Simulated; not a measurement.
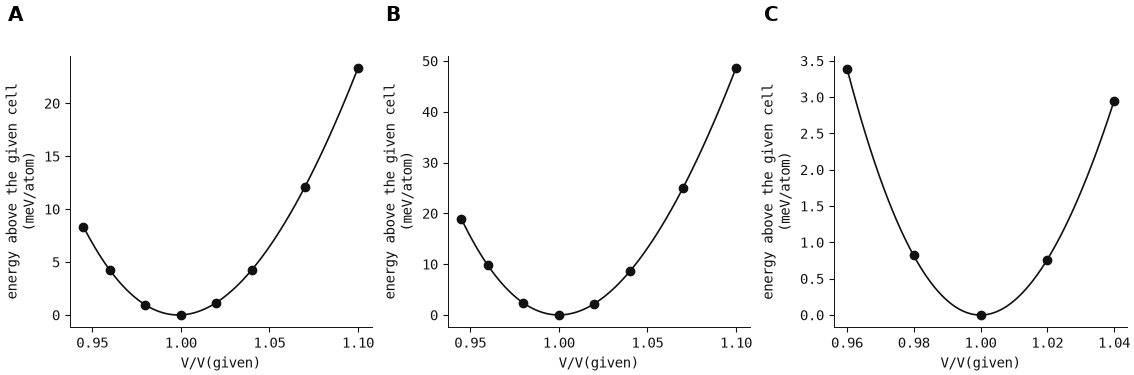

Each panel shows the energy above the given cell against V/V(given) for one of these solids: K₂S, Fm-3m (No. 225), 34.6 Å³/atom; LaH₃, Fm-3m (No. 225), 10.8 Å³/atom; LuP, P-6m2 (No. 187), 22.0 Å³/atom.

Computed with an electronic-structure code: plane-wave density functional theory, PAW datasets, Gaussian smearing 0.05 eV: equation of state, the given cell scaled in volume with shape and atoms relaxed at each volume (as far as symmetry leaves them free); third-order Birch-Murnaghan fit. Level: PBE, no spin polarisation.

Match the panels to the solids.

Answer. A is LaH₃ (energy above the given cell from 0.00 meV/atom to 23.34 meV/atom, V0 10.79 Å³/atom, B0 78.6 GPa); B is LuP (energy above the given cell from 0.00 meV/atom to 48.63 meV/atom, V0 21.95 Å³/atom, B0 83.1 GPa); C is K₂S (energy above the given cell from 0.00 meV/atom to 3.39 meV/atom, V0 34.64 Å³/atom, B0 18.3 GPa).

Timing: 21 of the runs behind this (inputs of 2 to 4 atoms) needed 0.7 to 20 s of wall time each (median 2.3 s), on 2 threads of Arm Neoverse V1 or Arm Neoverse V2. The hosts were shared, so the times are rough. The program was a development build.
